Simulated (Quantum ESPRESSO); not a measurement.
**NbB2: geometry relaxation (part 2 of 2)**

NbB2 (P6/mmm, 3 atoms in the cell); Kohn-Sham DFT of a periodic cell, PBEsol, SSSP 1.3 efficiency PBE, no spin polarisation (Quantum ESPRESSO 7.5); cutoff 748.31 eV, 10×10×8 k-mesh, fermi-dirac of 0.05 eV. The structure derives from an entry of the Crystallography Open Database.

Geometry of the input (Å; fractional positions):
```
3.0860  0.0000  0.0000
-1.5430  2.6726  0.0000
0.0000  0.0000  3.3060
Nb 0.0000  0.0000  0.0000
B  0.6667  0.3333  0.5000
B  0.3333  0.6667  0.5000
```

**What the program printed, continued**
```
          k = 0.0000 0.2309 0.1167 (  1261 PWs)   bands (ev):

   -36.8551 -13.1302 -12.9192 -12.7023   5.3984  12.7168  13.8394  14.5398
    15.4260  18.8961  19.2962  21.3947  21.8797  23.9167  25.4144  26.4956

          k = 0.0000 0.2309 0.2334 (  1265 PWs)   bands (ev):

   -36.8467 -13.2603 -12.9038 -12.6899   5.9470  12.3119  13.3477  14.4031
    15.9257  18.3498  18.6974  21.6458  21.6998  24.4501  25.6176  27.6177

          k = 0.0000 0.2309 0.3500 (  1266 PWs)   bands (ev):

   -36.8383 -13.3867 -12.8888 -12.6775   6.5803  11.5517  13.3834  14.1927
    15.9795  18.4148  18.9434  20.7080  21.0026  25.3840  26.3224  28.3294

          k = 0.0000 0.2309-0.4667 (  1270 PWs)   bands (ev):

   -36.8349 -13.4381 -12.8826 -12.6724   6.8850  11.1991  13.4290  14.0901
    15.8919  18.6279  19.7008  19.8386  20.5378  25.4831  26.9575  28.4468

          k = 0.0000 0.3464 0.0000 (  1268 PWs)   bands (ev):

   -36.8290 -13.1686 -13.0325 -12.7638   6.0843  11.3666  13.9880  14.5951
    14.7641  19.3799  19.8859  20.6632  21.2836  24.8806  25.5386  28.3516

          k = 0.0000 0.3464 0.1167 (  1276 PWs)   bands (ev):

   -36.8257 -13.1620 -13.0838 -12.7582   6.2431  11.2698  13.8976  14.3504
    14.8823  19.2181  19.4638  21.2857  21.7531  24.6587  25.6925  28.5469

          k = 0.0000 0.3464 0.2334 (  1269 PWs)   bands (ev):

   -36.8174 -13.2114 -13.1399 -12.7446   6.6094  11.1632  13.6028  13.8202
    15.0719  18.9718  19.2805  22.1402  22.8816  23.5729  26.5737  28.6693

          k = 0.0000 0.3464 0.3500 (  1265 PWs)   bands (ev):

   -36.8092 -13.3308 -13.1229 -12.7309   6.9310  11.3952  12.9644  13.3577
    15.1247  19.3701  19.6073  21.9167  22.3593  24.7742  26.7713  29.4112

          k = 0.0000 0.3464-0.4667 (  1266 PWs)   bands (ev):

   -36.8057 -13.3799 -13.1155 -12.7252   7.0433  11.9712  12.2076  13.1819
    15.1244  19.8200  20.3113  20.7598  22.2573  25.9098  26.3186  29.8001

          k = 0.0000 0.4619 0.0000 (  1284 PWs)   bands (ev):

   -36.8051 -13.3589 -12.9979 -12.8089   7.1935   9.9832  13.5991  14.3989
    14.5371  19.1602  20.7545  21.0523  21.1253  24.9220  26.9236  27.0721

          k = 0.0000 0.4619 0.1167 (  1275 PWs)   bands (ev):

   -36.8017 -13.3502 -13.0481 -12.8029   7.2978   9.8523  13.8480  14.1420
    14.4289  19.6404  19.7997  21.3375  21.9047  25.2893  25.9535  28.3463

          k = 0.0000 0.4619 0.2334 (  1264 PWs)   bands (ev):

   -36.7935 -13.3292 -13.1673 -12.7883   7.4086   9.8726  13.4078  14.0502
    14.5434  19.2370  20.4389  22.0538  22.8829  24.3014  26.5656  29.7842

          k = 0.0000 0.4619 0.3500 (  1261 PWs)   bands (ev):

   -36.7854 -13.3086 -13.2834 -12.7736   7.3144  10.4340  12.8374  13.3718
    14.9419  19.7693  20.9403  22.9140  23.0165  23.9516  26.3978  30.1042

          k = 0.0000 0.4619-0.4667 (  1264 PWs)   bands (ev):

   -36.7820 -13.3322 -13.2985 -12.7675   7.2350  10.9424  12.6305  12.7938
    15.1060  20.7434  21.1138  21.7453  23.4615  24.6690  25.7765  30.1392

          k = 0.0000-0.5774 0.0000 (  1278 PWs)   bands (ev):

   -36.7958 -13.4302 -12.9846 -12.8260   8.1488   8.9392  13.4663  14.2163
    14.5007  19.0798  20.5221  21.3934  21.9973  24.8061  26.1409  27.6730

          k = 0.0000-0.5774 0.1167 (  1274 PWs)   bands (ev):

   -36.7925 -13.4210 -13.0341 -12.8198   8.4019   8.6297  13.8196  14.0561
    14.2478  19.7683  19.7906  21.4449  22.6886  24.6322  26.3794  28.1675

          k = 0.0000-0.5774 0.2334 (  1276 PWs)   bands (ev):

   -36.7844 -13.3989 -13.1518 -12.8049   8.0180   9.0898  13.2622  14.0782
    14.5332  19.2466  21.3441  21.5739  23.3259  24.3002  26.5063  29.4547

          k = 0.0000-0.5774 0.3500 (  1264 PWs)   bands (ev):

   -36.7763 -13.3765 -13.2669 -12.7898   7.5197   9.9973  12.6615  13.4011
    15.1293  19.8982  21.7107  23.0116  23.2158  24.0294  25.6968  30.1707

          k = 0.0000-0.5774-0.4667 (  1264 PWs)   bands (ev):

   -36.7729 -13.3672 -13.3139 -12.7836   7.3350  10.5538  12.4457  12.8709
    15.3532  20.9200  21.7700  22.3749  23.8828  23.9269  25.2938  29.1871

          k = 0.1000 0.1732 0.0000 (  1259 PWs)   bands (ev):

   -36.8659 -13.0856 -12.8580 -12.6991   4.9960  13.1397  14.3185  14.7811
    14.9227  19.5904  20.0293  20.6231  21.3679  24.7955  25.0768  25.1062

          k = 0.1000 0.1732 0.1167 (  1260 PWs)   bands (ev):

   -36.8624 -13.1413 -12.8519 -12.6941   5.2181  13.2352  13.6864  14.3533
    15.8729  18.2738  20.0421  21.0321  21.8915  24.5240  24.8698  25.1734

          k = 0.1000 0.1732 0.2334 (  1261 PWs)   bands (ev):

   -36.8540 -13.2727 -12.8375 -12.6820   5.8031  12.4547  13.4819  14.4072
    16.8872  17.0776  19.4320  20.7319  21.7807  24.9222  25.6811  25.7901

          k = 0.1000 0.1732 0.3500 (  1266 PWs)   bands (ev):

   -36.8456 -13.4006 -12.8234 -12.6699   6.5025  11.4068  13.7502  14.4039
    16.3715  17.8801  19.3341  19.8694  20.8239  25.0515  26.7971  27.3991

          k = 0.1000 0.1732-0.4667 (  1264 PWs)   bands (ev):

   -36.8421 -13.4526 -12.8175 -12.6648   6.8552  10.9493  13.8642  14.3820
    16.1606  18.3719  19.4813  19.7385  19.9655  25.0739  27.1709  28.0467

          k = 0.1000 0.2887 0.0000 (  1264 PWs)   bands (ev):

   -36.8393 -13.0666 -13.0472 -12.7647   5.7422  12.0145  13.9163  14.2314
    15.4514  18.9495  19.2801  20.8569  22.2883  24.7827  25.2265  26.8549

          k = 0.1000 0.2887 0.1167 (  1262 PWs)   bands (ev):

   -36.8358 -13.1026 -13.0572 -12.7591   5.9204  12.0075  13.5142  14.1082
    15.8814  17.7808  20.3834  20.9869  22.4121  24.1905  25.6953  26.9309

          k = 0.1000 0.2887 0.2334 (  1263 PWs)   bands (ev):

   -36.8276 -13.2277 -13.0410 -12.7457   6.3580  11.9451  12.9102  13.9371
    15.8839  17.7108  20.0460  21.5586  22.8189  24.1441  26.1299  27.0696

          k = 0.1000 0.2887 0.3500 (  1266 PWs)   bands (ev):

   -36.8193 -13.3502 -13.0243 -12.7322   6.8047  11.8749  12.5520  13.6450
    15.4296  18.7096  19.8909  21.0477  22.2523  25.4903  26.5748  27.6312

          k = 0.1000 0.2887-0.4667 (  1270 PWs)   bands (ev):

   -36.8158 -13.4002 -13.0174 -12.7266   6.9911  11.9107  12.3780  13.4832
    15.2624  19.3501  20.1969  20.5292  21.6350  26.1993  26.7327  28.1346

          k = 0.1000 0.4041 0.0000 (  1279 PWs)   bands (ev):

   -36.8125 -13.2682 -13.0086 -12.8302   6.7558  10.7271  13.4262  13.8267
    15.6886  18.2969  19.5054  21.5659  22.2569  25.3066  25.9434  27.9217

          k = 0.1000 0.4041 0.1167 (  1273 PWs)   bands (ev):

   -36.8091 -13.2602 -13.0593 -12.8241   6.8733  10.6330  13.2180  13.9908
    15.4435  18.2146  20.4227  21.1787  22.4285  25.1687  26.0476  28.5833

          k = 0.1000 0.4041 0.2334 (  1268 PWs)   bands (ev):

   -36.8009 -13.2416 -13.1788 -12.8093   7.0924  10.5831  12.9117  13.9757
    15.0167  18.6905  20.6257  21.9229  23.0638  24.0998  26.8521  28.5672

          k = 0.1000 0.4041 0.3500 (  1269 PWs)   bands (ev):

   -36.7928 -13.2995 -13.2189 -12.7945   7.1954  10.8605  12.6733  13.4722
    14.8539  19.6029  20.7119  22.1299  23.3110  24.4222  26.7482  28.4731

          k = 0.1000 0.4041-0.4667 (  1266 PWs)   bands (ev):

   -36.7894 -13.3471 -13.2111 -12.7883   7.2021  11.1196  12.8226  12.8544
    14.8419  20.4051  20.9102  21.4930  23.1207  25.4745  26.1327  29.0724

          k = 0.1000 0.5196 0.0000 (  1277 PWs)   bands (ev):

   -36.7958 -13.3900 -12.9846 -12.8703   7.9237   9.4171  13.1071  13.6248
    15.6362  17.8923  20.5097  21.8249  22.0306  25.5188  26.8876  27.2832

          k = 0.1000 0.5196 0.1167 (  1275 PWs)   bands (ev):

   -36.7925 -13.3810 -13.0341 -12.8639   8.0073   9.2826  13.0380  13.9178
    15.0562  18.6323  20.7550  21.1480  22.6748  25.3216  26.7686  28.1109

          k = 0.1000 0.5196 0.2334 (  1277 PWs)   bands (ev):

   -36.7844 -13.3594 -13.1518 -12.8483   7.8971   9.4338  12.7849  14.2018
    14.5746  19.4369  21.1053  21.6188  23.2094  24.6187  26.9612  29.1595

          k = 0.1000 0.5196 0.3500 (  1260 PWs)   bands (ev):

   -36.7763 -13.3375 -13.2669 -12.8327   7.5583  10.0243  12.5129  13.5678
    14.9628  20.1330  21.6031  22.6403  23.7050  24.0099  26.0883  28.4444

          k = 0.1000 0.5196-0.4667 (  1260 PWs)   bands (ev):

   -36.7729 -13.3283 -13.3140 -12.8262   7.4071  10.3525  12.5348  13.0938
    15.1204  20.8819  21.8453  22.3664  23.8945  24.4372  25.3159  27.8046

          k = 0.2000 0.3464 0.0000 (  1277 PWs)   bands (ev):

   -36.8153 -13.2073 -13.0128 -12.8660   6.6116  11.2408  12.8206  13.9955
    16.3941  17.7611  18.6091  21.7426  23.9289  24.6209  25.8903  27.6867

          k = 0.2000 0.3464 0.1167 (  1272 PWs)   bands (ev):

   -36.8119 -13.1998 -13.0634 -12.8597   6.7333  11.2371  12.5215  14.0470
    16.5347  16.9276  20.1290  21.6177  23.5227  24.1864  26.7305  27.8991

          k = 0.2000 0.3464 0.2334 (  1271 PWs)   bands (ev):

   -36.8038 -13.1947 -13.1706 -12.8445   6.9856  11.2106  12.2039  13.9801
    15.4321  18.0995  21.2322  21.6391  23.4816  23.9106  26.7115  28.0779

          k = 0.2000 0.3464 0.3500 (  1264 PWs)   bands (ev):

   -36.7956 -13.3048 -13.1599 -12.8293   7.1620  11.1548  12.3666  13.5930
    14.8248  19.4183  20.9873  21.6657  23.4269  25.2373  26.1753  27.9338

          k = 0.2000 0.3464-0.4667 (  1268 PWs)   bands (ev):

   -36.7922 -13.3528 -13.1522 -12.8230   7.2089  11.1220  12.9257  12.9690
    14.6435  20.2096  20.9474  21.4894  22.9768  26.3238  26.4185  27.5706

          k = 0.2000 0.4619 0.0000 (  1275 PWs)   bands (ev):

   -36.7959 -13.3042 -12.9847 -12.9626   7.7216  10.2611  11.9771  13.9600
    16.7742  16.9679  18.8664  21.7959  24.1552  26.0668  26.5228  28.3339

          k = 0.2000 0.4619 0.1167 (  1273 PWs)   bands (ev):

   -36.7925 -13.2958 -13.0342 -12.9557   7.7699  10.1841  11.9048  14.0946
    15.6825  17.9612  19.7593  21.7042  23.8565  25.3411  27.5180  28.3843

          k = 0.2000 0.4619 0.2334 (  1265 PWs)   bands (ev):

   -36.7844 -13.2753 -13.1515 -12.9390   7.7665  10.0978  11.9283  14.2242
    14.8502  19.1046  21.4396  21.5714  23.6400  24.5426  27.7056  28.3376

          k = 0.2000 0.4619 0.3500 (  1265 PWs)   bands (ev):

   -36.7763 -13.2687 -13.2523 -12.9222   7.6239  10.0651  12.2926  13.9583
    14.5808  20.2349  21.7176  22.4093  24.0104  24.3975  26.7088  27.1630

          k = 0.2000 0.4619-0.4667 (  1262 PWs)   bands (ev):

   -36.7730 -13.3141 -13.2452 -12.9152   7.5391  10.0405  12.6507  13.6619
    14.5362  20.7728  22.0407  22.3681  23.8765  25.5119  25.8159  26.4327

          k = 0.2000 0.5774 0.0000 (  1265 PWs)   bands (ev):

   -36.7884 -13.3378 -13.0025 -12.9740   8.8256   9.1722  11.7093  13.9975
    16.3737  16.9737  19.8091  20.9835  24.0843  27.0665  27.3479  28.0087

          k = 0.2000 0.5774 0.1167 (  1267 PWs)   bands (ev):

   -36.7850 -13.3290 -13.0230 -12.9952   8.9181   8.9945  11.7294  14.1726
    15.3077  18.3666  20.1295  21.0832  23.8380  26.1422  28.2279  28.2743

          k = 0.2000 0.5774 0.2334 (  1273 PWs)   bands (ev):

   -36.7770 -13.3078 -13.1391 -12.9780   8.3873   9.3332  11.8594  14.4586
    14.5094  19.8718  20.9745  21.5700  23.5842  25.1841  28.0589  28.2251

          k = 0.2000 0.5774 0.3500 (  1265 PWs)   bands (ev):

   -36.7690 -13.2864 -13.2528 -12.9606   7.9354   9.5201  12.2357  13.9452
    14.7686  20.6476  22.0190  22.6001  23.9374  24.3443  26.1899  27.1122

          k = 0.2000 0.5774-0.4667 (  1270 PWs)   bands (ev):

   -36.7656 -13.2993 -13.2775 -12.9533   7.7647   9.5453  12.5438  13.6866
    14.8610  20.9765  22.6655  22.9138  23.8302  24.8113  25.6219  25.8018

          k = 0.3000 0.5196 0.0000 (  1263 PWs)   bands (ev):

   -36.7855 -13.2607 -13.1113 -12.9699   8.9030   9.9053  10.6476  14.4380
    15.5307  18.4814  18.5027  20.5335  25.7185  26.2494  28.5901  29.6340

          k = 0.3000 0.5196 0.1167 (  1270 PWs)   bands (ev):

   -36.7822 -13.2523 -13.1036 -13.0185   8.8389   9.7782  10.7841  14.4363
    15.1350  18.9442  19.3520  20.6900  25.3596  25.7453  28.8363  29.3882

          k = 0.3000 0.5196 0.2334 (  1268 PWs)   bands (ev):

   -36.7742 -13.2319 -13.1341 -13.0849   8.5584   9.4703  11.3507  14.4484
    14.6247  19.9650  21.0556  21.2080  24.6878  24.9238  27.2548  28.9346

          k = 0.3000 0.5196 0.3500 (  1273 PWs)   bands (ev):

   -36.7662 -13.2475 -13.2112 -13.0661   8.2237   9.1662  12.1501  14.3597
    14.4459  20.7398  22.2421  22.6394  24.2756  24.3454  25.5673  28.0376

          k = 0.3000 0.5196-0.4667 (  1266 PWs)   bands (ev):

   -36.7628 -13.2937 -13.2027 -13.0583   8.0843   9.0425  12.5558  14.2869
    14.4214  20.9802  23.1074  23.2129  23.7495  24.6216  24.8248  27.6630

     the Fermi energy is    18.7245 ev

!    total energy              =    -342.99618538 Ry
     estimated scf accuracy    <          6.1E-11 Ry
     smearing contrib. (-TS)   =      -0.00073386 Ry
     internal energy E=F+TS    =    -342.99545152 Ry

     The total energy is F=E-TS. E is the sum of the following terms:
     one-electron contribution =      -4.67138935 Ry
     hartree contribution      =      15.68573344 Ry
     xc contribution           =     -34.82067809 Ry
     ewald contribution        =    -114.61422812 Ry
     one-center paw contrib.   =    -204.57488939 Ry

     convergence has been achieved in   9 iterations

     Forces acting on atoms (cartesian axes, Ry/au):

     atom    1 type  1   force =     0.00000000    0.00000000    0.00000000
     atom    2 type  2   force =     0.00000000    0.00000000    0.00000000
     atom    3 type  2   force =    -0.00000000   -0.00000000   -0.00000000

     Total force =     0.000000     Total SCF correction =     0.000000

     Computing stress (Cartesian axis) and pressure

          total   stress  (Ry/bohr**3)                   (kbar)     P=       -0.74
   0.00003965  -0.00000000   0.00000000            5.83       -0.00        0.00
  -0.00000000   0.00003965   0.00000000           -0.00        5.83        0.00
   0.00000000   0.00000000  -0.00009435            0.00        0.00      -13.88

     BFGS Geometry Optimization
     Energy error            =      1.5E-52 Ry
     Gradient error          =      8.6E-27 Ry/Bohr

     bfgs converged in   1 scf cycles and   0 bfgs steps
     (criteria: energy <  1.0E-05 Ry, force <  4.0E-04 Ry/Bohr)

     End of BFGS Geometry Optimization

     Final energy             =    -342.9961853783 Ry
Begin final coordinates

ATOMIC_POSITIONS (bohr)
Nb               0.0000000000        0.0000000000        0.0000000000
B                2.9158474106        1.6834652871        3.1237172840
B               -0.0000000003        3.3669305747        3.1237172840
End final coordinates

=------------------------------------------------------------------------------=
   JOB DONE.
=------------------------------------------------------------------------------=
```

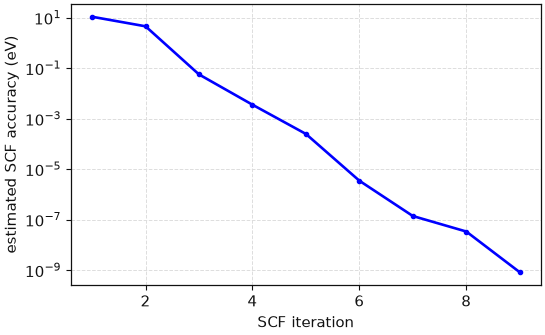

*Convergence of the self-consistent field: estimated SCF accuracy against the iteration.*

The field takes 9 iterations in all.

Time and hardware: the PBEsol relaxation behind this (3 atoms in its input) took 15 s of wall time on 2 MPI ranks of Arm Neoverse V1. Launch command: `OMP_NUM_THREADS=1 mpirun -n 2 pw.x -nk 2 -in pw.in > pw.out`. The host was shared with other jobs, which can slow a run.
